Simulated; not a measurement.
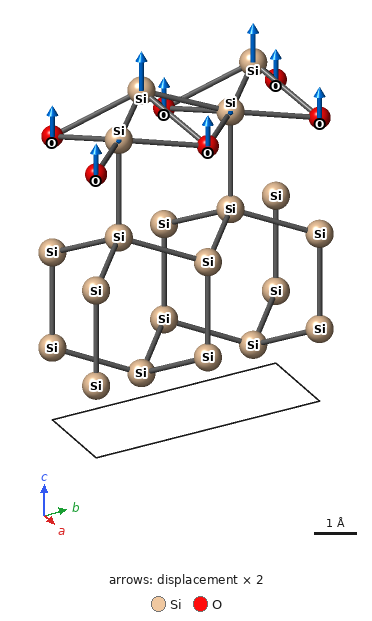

A constrained relaxation of a slab of composition Si6O (cut from the Fd-3m phase). The starting structure is drawn; blue arrows show the displacements, magnified 2 times.

The picture is a ball-and-stick view of the 1 × 2 repeat of the cell, outlined in the plane, without the vacuum, seen slightly off an axis.

Case: O put at a hollow Si-Si site. The slab is the (1 1 1) face of Si with O on it. 3 atoms are held fixed.

These are results of DFT PBEsol, scalar-relativistic, plane waves, PAW, not measurements. Set-up: plane-wave cutoff 420 eV; k-point mesh 9 × 9 × 1; occupations gaussian; smearing width 0.05 eV; collinear spin; dipole correction; atoms relaxed in a fixed cell; force threshold 0.03 eV/Å; at most 70 steps.

### What happened in the run?

Over 8 accepted moves (10 points after the start) the energy falls by 0.247 eV per cell of the calculation. Largest force component left free by the constraints: 0.68 eV/Å at the start, 0.015 eV/Å at the end. The line search rejected the trial step at point 7 of the run, counted from 0. 1 step only repeated the SCF at the same geometry. The largest move is that of a Si atom, 0.49 Å along the normal (+c). By element the largest moves are Si 0.49 Å, O 0.38 Å. The lattice vectors keep their values. Near-neighbour distances that change, for instance: Si–Si 2.318 → 2.527 Å, O–Si 2.425 → 2.468 Å, Si–Si 2.412 → 2.371 Å, O–Si 2.239 → 2.222 Å. Bond angles that change, for instance: Si–Si–Si 111.9° → 98.9°.

Limits of the set-up: the periodic images lie only 3.8 Å apart, so the values are limited by the cell's size.

The PBEsol relaxation behind this (7 atoms in its input) took 3.1 min of wall time on one thread of Intel Xeon 6975P-C (Granite Rapids), with a peak memory of 0.66 GiB. The command was `dft run input.yaml --threads 1 --pin off --max-ram 2560MiB --backend cpu --events-out ev --progress --plain --runs-dir out`. The host was shared, and the program was a development build.
